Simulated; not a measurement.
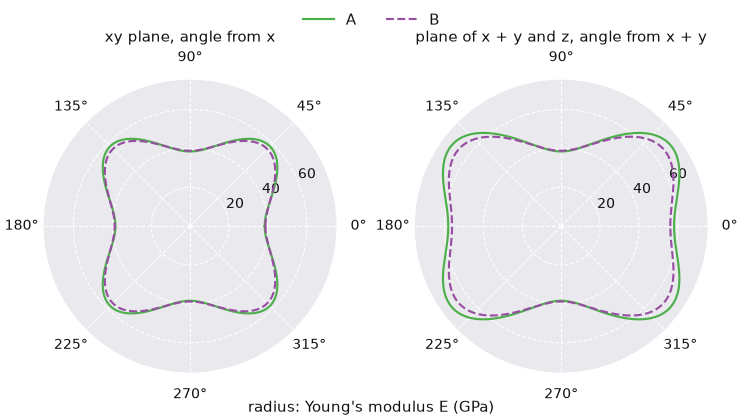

The figure compares two calculations of the directional Young's modulus. The first is for Sn, space group Fd-3m (No. 227).

Starting cell:
```
CELL_PARAMETERS angstrom
0.00000 3.25163 3.25163
3.25163 0.00000 3.25163
3.25163 3.25163 0.00000
ATOMIC_POSITIONS crystal
Sn 0.50000 0.50000 0.50000
Sn 0.75000 0.75000 0.75000
```

Computed with an electronic-structure code: elastic stress-strain coefficients at zero temperature from small strains of the given cell, Voigt order xx yy zz yz xz xy, Cartesian axes of the cell vectors; plane waves with PAW datasets, Γ-centred k mesh. Level: PBE, no spin polarisation.

- wave cutoff: 420 eV
- k mesh: 12×12×12
- occupations: Fermi–Dirac
- smearing width: 0.15 eV
- ions: relaxed
- strain amplitude: 0.005

In the second, the cell is compressed by 8.1 % in volume, to 31.61 Å³/atom.

Q: Which of A and B is the second calculation, and what did the change do?

A: A. The bulk modulus rises from 49.3 to 71.0 GPa (+44 %), the shear modulus hardly changes (20.3 and 20.1 GPa), the least Young's modulus over all directions hardly changes (38.7 and 38.4 GPa) and the largest rises from 65.9 to 70.0 GPa (+6.2 %). The shift of the bulk modulus amounts to a pressure derivative K′ = −d ln K/d ln V of 4.34.

For both, limits of the calculation: metal sensitive to the k mesh.

Timing: of two timed runs behind this (PBE elastic-constant; inputs of 2 atoms), the shorter took 3.3 min of wall time and the longer 3.7 min, on one thread of Intel Xeon Platinum 8488C (Sapphire Rapids). Launch command: `dft run input.yaml --threads 1 --pin off --max-ram 3072MiB --backend cpu --events-out ev --progress --plain --runs-dir out`. The hosts were shared, so the times are rough. The program was a development build.
